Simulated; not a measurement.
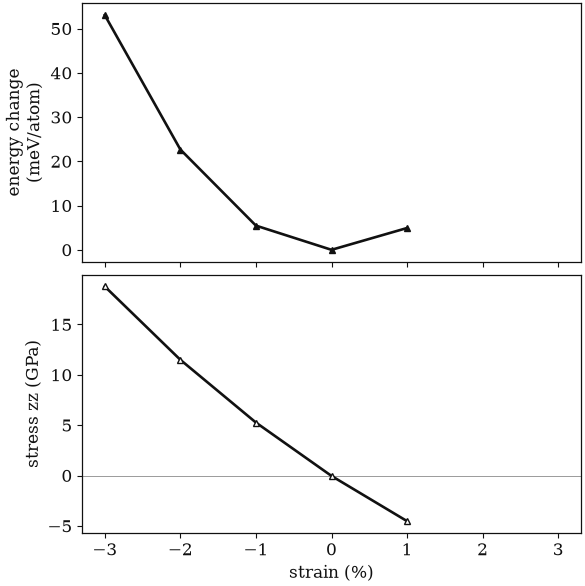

The picture above shows the energy change and stress zz against strain for Cu, space group I4/mmm (No. 139).

Cell as given: a = 2.895 Å, b = 2.895 Å, c = 2.739 Å, α = 90.00°, β = 90.00°, γ = 90.00°; 2 atoms.

Computed with an electronic-structure code: energy, stress and cell of a relaxed crystal along a series of strains, atoms and what the cell freedom names relaxed within the symmetry; stress is positive in compression; plane waves with PAW datasets, Γ-centred k mesh; energies extrapolated to zero smearing. Level: r2SCAN, no spin polarisation.

- wave cutoff: 500 eV
- k mesh: 18×18×18
- occupations: Gaussian
- smearing width: 0.1 eV
- strain kind: isotropic
- cell freedom: cell held, all vectors scaled

The points at strain 2 % and 3 % are left out of the plot. What values does the calculation give there?

```
strain (%)  energy change (meV/atom)  stress zz (GPa)
         2                     19.04            -8.32
         3                     41.23           -11.51
```

Run times: 7 timed runs behind this (r2SCAN single point; inputs of 2 atoms) took 33 to 68 s of wall time each (median 57 s), on one thread of Intel Xeon Platinum 8488C (Sapphire Rapids) or Intel Xeon at 2.5 GHz (Skylake/Cascade Lake). The hosts were shared with other jobs. The program was a development build.
